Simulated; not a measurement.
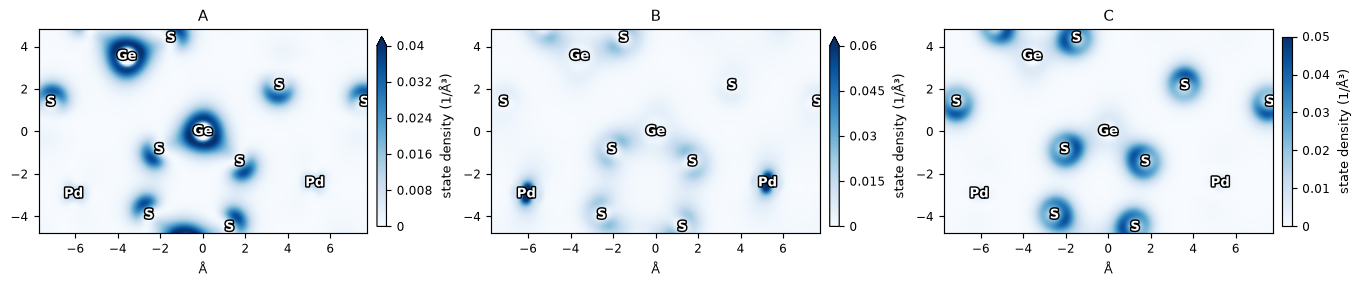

GePdS3: densities of the states in three energy windows, on the (010) plane of the conventional cell.

Space group C2/m. The cell comes from a database of computed structures, not from a measurement.

These are results of DFT r2SCAN, scalar-relativistic, plane waves, PAW, not measurements.

Core electrons are frozen (PAW), so the fields are smoothed inside the atomic spheres.

**Match the panels to the energy ranges (zero at the valence-band maximum): −15.0 to −12.6 eV, −8.8 to −6.8 eV and −6.0 to −4.0 eV.**

Panel A: −8.8 to −6.8 eV, a separate group of bands, mainly S 3p (40 %), Ge 4s (35 %) and S 3s (20 %).
Panel B: −6.0 to −4.0 eV, the lower third of the upper valence band, mainly S 3p (55 %), Pd 4d (30 %) and Ge 4p (15 %).
Panel C: −15.0 to −12.6 eV, a separate group of bands (semicore or deep states), mainly S 3s (75 %) and Ge 4p (10 %).
The characters are Löwdin shares on a minimal set of atomic orbitals.

Of two timed runs behind this (inputs of 10 atoms), the shorter took 2 min of wall time and the longer 4 min, on 2 threads of Arm Neoverse N1. The hosts were shared, so the times are rough. The program was a development build.
